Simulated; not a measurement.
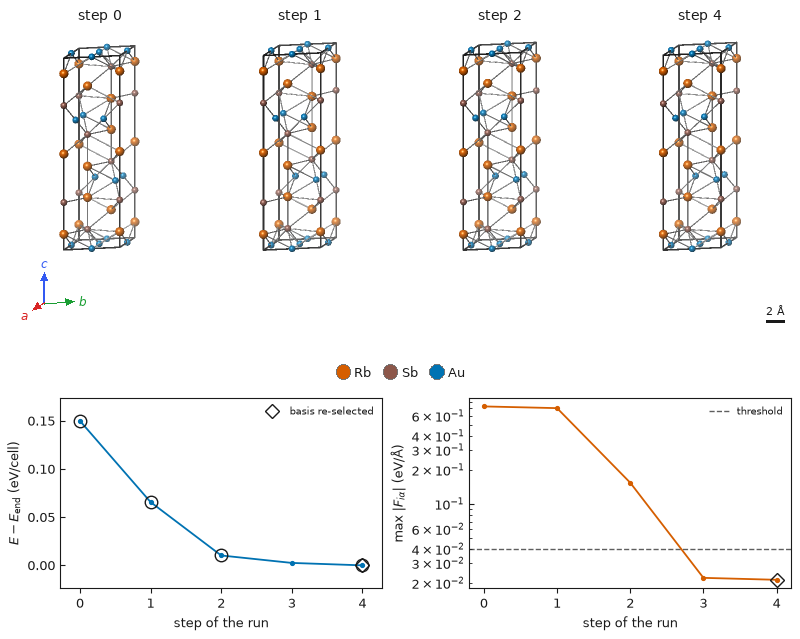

Frames of a relaxation of solid Rb3Sb2Au3 (built on the database type) (coarse preliminary run), marked on the history of the run. A ball-and-stick model of the conventional cell (3 times the calculation's cell), seen slightly off an axis. Lengths and directions refer to the drawn axes.

Case: structure reported for this formula (R-3m, No. 166).

The calculation used DFT PBE, scalar-relativistic, plane waves, PAW. (plane-wave cutoff 420 eV; k-point mesh 3 × 3 × 3; occupations gaussian; smearing width 0.1 eV; no spin polarisation; cell and atoms relaxed; force threshold 0.04 eV/Å; at most 70 steps)

**What happens along the run?**

The energy falls by 0.150 eV per cell of the calculation in 3 accepted moves (4 points after the start). The largest force component goes from 0.73 to 0.021 eV/Å. The pressure goes from 2.62 to 0.10 GPa. At 1 point the geometry stayed and the basis and grid were re-selected for the new cell (energy shift of 2.5 meV per cell of the calculation at most each time). The largest moves relative to the cell, 0.024 Å, are those of Sb atoms. By element the largest moves are Sb 0.024 Å, Rb 0.009 Å. Au stays in place. The drawn cell changes as follows: a = b 6.443 → 6.643 Å (+3.1 %), c 21.690 → 22.054 Å (+1.7 %); the volume changes by +8.1 %. Some distances before and after: Rb–Sb 4.109 → 4.236 Å, Rb–Sb 3.721 → 3.836 Å, Au–Rb 3.673 → 3.779 Å, Rb–Rb 3.527 → 3.603 Å. The space group stays R-3m (No. 166). The run took 32 s on 1 thread of Arm Neoverse V2 (shared host), peak memory 0.61 GiB. Energy changes below include the shifts from bases selected anew. From step 0 to 1: Sb atoms move most (0.07 Å), volume +5.9 %, energy −84.3 meV per cell of the calculation. From step 1 to 2: Sb atoms move most (0.07 Å), volume +0.9 %, energy −55.4 meV per cell of the calculation. From step 2 to 4: Sb atoms move most (0.03 Å), volume +1.2 %, energy −10.3 meV per cell of the calculation.

```csv
step,"E − E(0), meV/atom","largest force component, eV/Å","pressure, GPa","volume, Å³/atom",note
0,0.00,0.7297,2.62,32.490,
1,-10.54,0.7046,-0.50,34.422,
2,-17.47,0.1543,0.06,34.716,
3,-18.43,0.0222,0.11,35.117,
4,-18.75,0.0214,0.10,35.117,"same geometry, new basis"
```
